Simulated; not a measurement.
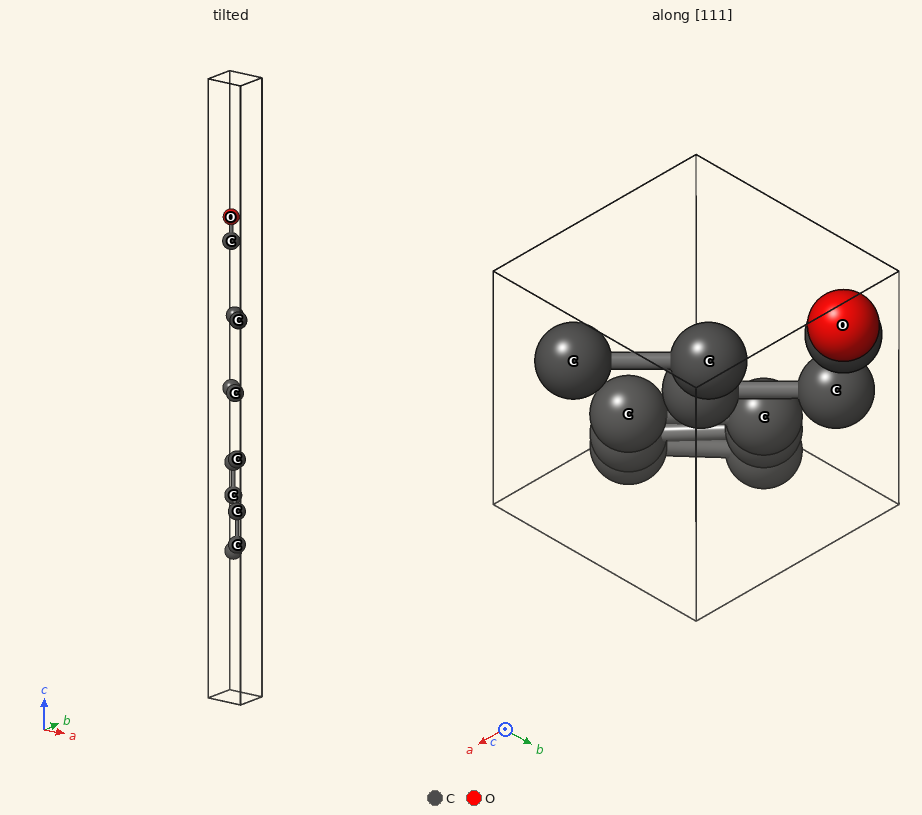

The image is a ball-and-stick drawing of a crystal, viewed slightly off an axis and along [111]. The wireframe shows the simulation cell. Cell: a = 2.499 Å, b = 2.499 Å, c = 28.994 Å, α = 90.00°, β = 90.00°, γ = 120.00°.

- The formula is C$_{11}$O.
- Counting shared atoms by their share gives 11 C, 1 O, or 12 atoms.
- The O atoms are each bonded to one C at about 1.1 Å.
- With all contacts inside bonding distance counted, the coordination numbers are C 1 to 4 (mean 3.2).

The structure was taken from an entry, possibly a prediction, of the Crystallography Open Database, from which, or from its relaxed cell, a slab was cut and an adsorbate added. The atoms were relaxed in a fixed cell with DFT PBEsol, scalar-relativistic, plane waves, PAW, but for five held in place.

Some atoms or directions were held in place while the rest relaxed, and force components of up to 4.4 eV/Å remain.

Time and hardware: the PBEsol relaxation behind this (12 atoms in its input) took 4.9 min on 2 threads of AMD EPYC 7R43 (Zen 3), with a peak memory of 0.55 GiB. The host was shared with other jobs. The program was a development build.
